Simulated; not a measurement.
```yaml
crystal:
  lattice:
    - [5.84327, 0.00000, 0.00000]
    - [0.00000, 3.36171, 0.00000]
    - [0.00000, 0.00000, 6.18831]
  atoms:
    - { symbol: V, position: [0.00535, 0.25000, 0.81890] }
    - { symbol: V, position: [0.99465, 0.75000, 0.18110] }
    - { symbol: V, position: [0.49465, 0.75000, 0.31890] }
    - { symbol: V, position: [0.50535, 0.25000, 0.68110] }
    - { symbol: As, position: [0.19405, 0.25000, 0.42296] }
    - { symbol: As, position: [0.80595, 0.75000, 0.57704] }
    - { symbol: As, position: [0.30595, 0.75000, 0.92296] }
    - { symbol: As, position: [0.69405, 0.25000, 0.07704] }
```

Space group Pnma; computed without spin polarisation. The cell comes from a database of computed structures, not from a measurement.

Theory: DFT r2SCAN, scalar-relativistic, plane waves, PAW.

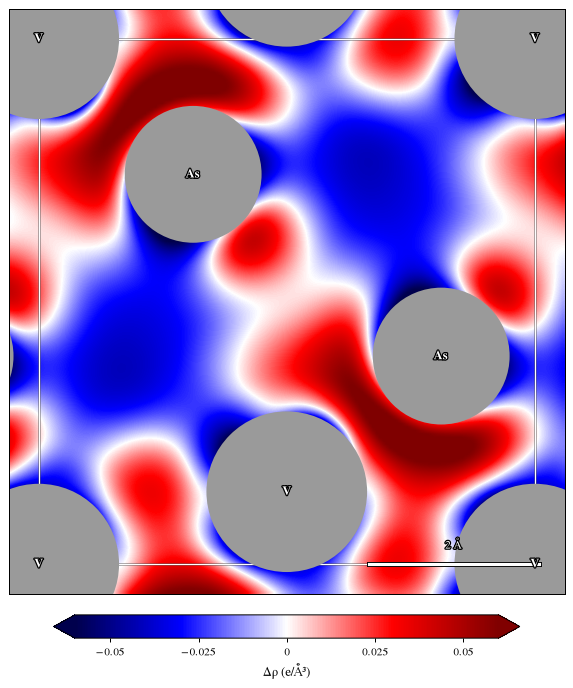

VAs. Deformation density (self-consistent density less superposed neutral spherical atoms): a map on the (010) plane of the conventional cell, with grey discs over the atomic cores. Cores are masked to 0.9 Å (V) and 0.8 Å (As).

Core electrons are frozen (PAW), so the fields are smoothed inside the atomic spheres.

Q: Describe the bonding charge.

A: As–V (2.42 Å): Δρ is +0.05 e/Å³ at the midpoint.
- V–V (2.80 Å): Δρ is +0.06 e/Å³ at the midpoint (this contact isn't in the plane drawn).
- As–As (2.98 Å): Δρ is about zero at the midpoint (this contact isn't in the plane drawn).
- Over the whole cell, outside the masked cores, the largest gain, 0.08 e/Å³, lies 1.1 Å from an arsenic nucleus and 1.4 Å from a vanadium one, and the largest loss lies at the edge of the masked cores of V and As.
- The rearranged charge, half the integral of |Δρ|, is about 0.21 e an atom.
- Bader charges: V +1.04 and As −1.04 e.

Q: Does the calculation give a gap?

A: It is a metal at this level of theory.

Time and hardware: the run behind this (8 atoms in its input) took 3.7 min on 2 threads of Arm Neoverse N1, with a peak memory of 1.1 GiB. Command: `dft run input.yaml --threads 2 --pin off --max-ram 4096MiB --backend cpu --events-out ev --progress --plain --runs-dir out`. The host was shared, and the program was a development build.
